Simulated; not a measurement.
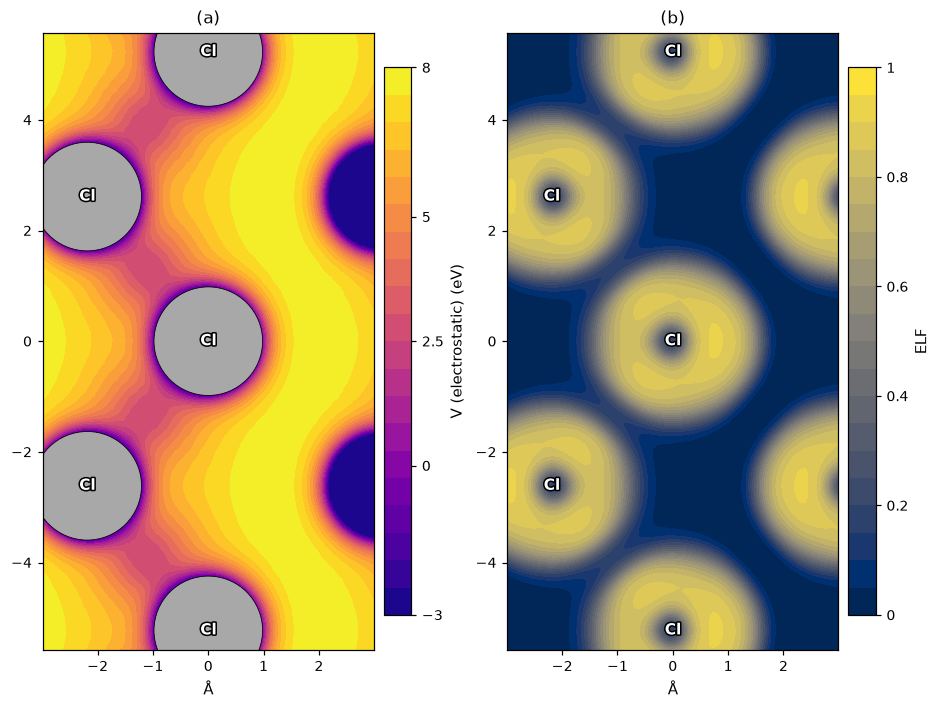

*BeCl2. (a) electrostatic potential energy of an electron; (b) ELF on the (010) plane of the conventional cell. Grey discs cover the atomic cores in the potential map.*

Space group Ibam.

All numbers below come from an electronic-structure code, DFT LDA, scalar-relativistic, plane waves, PAW.

In a PAW calculation such maps are meaningful between the atoms, not at the nuclei.

```cif
data_structure
_symmetry_space_group_name_H-M 'P 1'
_symmetry_Int_Tables_number 1
_cell_length_a 5.2850
_cell_length_b 9.8070
_cell_length_c 5.2270
_cell_angle_alpha 90.000
_cell_angle_beta 90.000
_cell_angle_gamma 90.000
_cell_volume 270.92
loop_
_atom_site_label
_atom_site_type_symbol
_atom_site_fract_x
_atom_site_fract_y
_atom_site_fract_z
_atom_site_occupancy
Be1 Be 0.00000 0.00000 0.25000 1
Be2 Be 0.50000 0.50000 0.75000 1
Be3 Be 0.00000 0.00000 0.75000 1
Be4 Be 0.50000 0.50000 0.25000 1
Cl1 Cl 0.20700 0.11171 0.00000 1
Cl2 Cl 0.70700 0.61171 0.50000 1
Cl3 Cl 0.29300 0.38829 0.50000 1
Cl4 Cl 0.79300 0.88829 0.00000 1
Cl5 Cl 0.70700 0.38829 0.00000 1
Cl6 Cl 0.20700 0.88829 0.50000 1
Cl7 Cl 0.29300 0.61171 0.00000 1
Cl8 Cl 0.79300 0.11171 0.50000 1
```

Q: Describe what can be read from this map.

A:
- Atoms in the plane: Cl.
- The ELF also peaks beside Cl, away from the bonds: lone-pair regions.
- Outside the cores the potential energy rises away from the atoms and is highest about 2.0 Å from the nearest atoms; its zero is arbitrary.

Q: Does the calculation give a band gap?

A: It is gapped, with a Kohn–Sham gap of 6.1 eV on the k-point mesh, an upper bound to the gap of this method.

Time and hardware: the LDA single point behind this (6 atoms in its input) needed 10 s of wall time on 2 threads (processor not recorded). Launch command: `dft run input.yaml --threads 2 --pin off --max-ram 2560MiB --backend cpu --events-out ev --progress --plain --runs-dir out`. The program was a development build.
